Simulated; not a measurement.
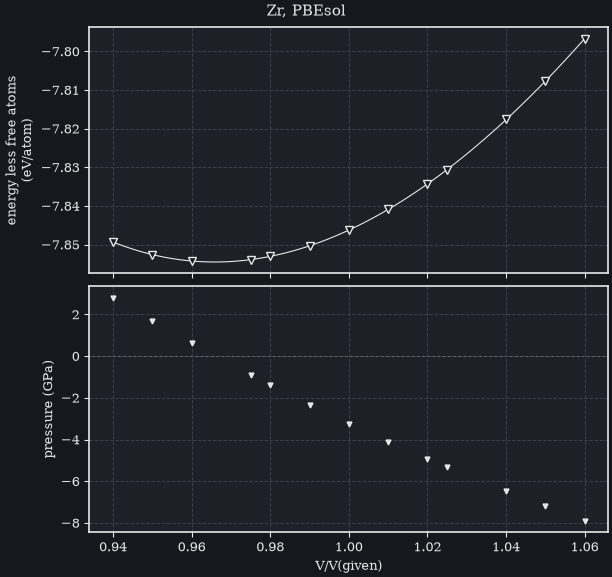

Energy less free atoms and pressure against V/V(given) for Zr, space group P6_3/mmc (No. 194).

V(given) is 23.28 Å³/atom.

A third-order Birch–Murnaghan fit gives V0 = 22.49 Å³/atom, B0 = 98.9 GPa and B′ = 3.2. The energy less free atoms is −7.8493 eV/atom at V/V(given) 0.940 and −7.7967 eV/atom at 1.060; the lowest computed point is at V/V(given) 0.960 (−7.8542 eV/atom). The pressure falls from 2.8 GPa at V/V(given) 0.940 to −7.9 GPa at 1.060, and changes sign near 0.966.

Calculation: periodic Kohn-Sham DFT of a crystal at fixed atoms, scaled to the stated factor times the given cell; pressure positive in compression, energy less spherical unpolarised free atoms. Level: PBEsol.

```
           setting              value
            method  all-electron LAPW
        relativity             scalar
            k mesh            13×13×7
       occupations        Fermi–Dirac
    smearing width            0.08 eV
basis error target       1 (meV/atom)
           nucleus           Gaussian
```

Structure:
```cif
data_structure
_symmetry_space_group_name_H-M 'P 1'
_symmetry_Int_Tables_number 1
_cell_length_a 3.2320
_cell_length_b 3.2320
_cell_length_c 5.1470
_cell_angle_alpha 90.000
_cell_angle_beta 90.000
_cell_angle_gamma 120.000
_cell_volume 46.56
loop_
_atom_site_label
_atom_site_type_symbol
_atom_site_fract_x
_atom_site_fract_y
_atom_site_fract_z
_atom_site_occupancy
Zr1 Zr 0.33333 0.66667 0.25000 1
Zr2 Zr 0.66667 0.33333 0.75000 1
```

Note: the atomic fractions, and in a volume scan the shape, are frozen while scaling, which makes layered, chain and framework solids too stiff.

Run times: 13 timed runs behind this (inputs of 2 atoms) took 33 to 59 s of wall time each (median 43 s), on one thread of Arm Neoverse N1. Launch command: `dft run input.yaml --threads 1 --pin off --max-ram 3072MiB --backend cpu --events-out ev --progress --plain --runs-dir out`. The hosts were shared, and the program was a development build.
